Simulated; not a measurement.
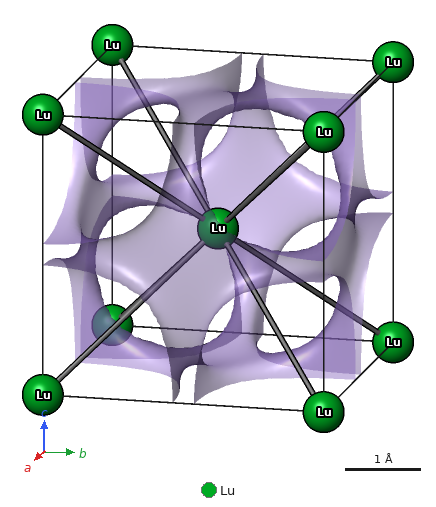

*Lu. Isosurface of the electron localisation function at 0.6 (purple), seen slightly off an axis. Core shells and regions of very low density are left out. Sticks mark near contacts.*

Space group Im-3m; a cell that goes back to a database of computed crystals (as listed there, or changed since), not necessarily the ambient phase.

Computed with Kohn-Sham DFT of a periodic cell, r2SCAN0, built-in PAW.

Core electrons are frozen (PAW), and the valence fields are smoothed inside the atomic spheres.

### Describe the localisation domains.

The ELF exceeds this value in one network that runs through the whole crystal, counted in one cell of 2 atoms. Regions shared between cells count once. There are no localised bonds or lone pairs at this value. Along the contacts the grid gives the following. Lu–Lu (3.38 Å): the ELF is about 0.15 at the midpoint; no localised pair shows between them.

Run time: the run behind this needed 66 s on one thread of Arm Neoverse V1, with a peak memory of 1.4 GiB. Launch command: `dft run input.yaml --threads 1 --pin off --max-ram 2560MiB --backend cpu --events-out ev --progress --plain --runs-dir out`. The host was shared, and the program was a development build.
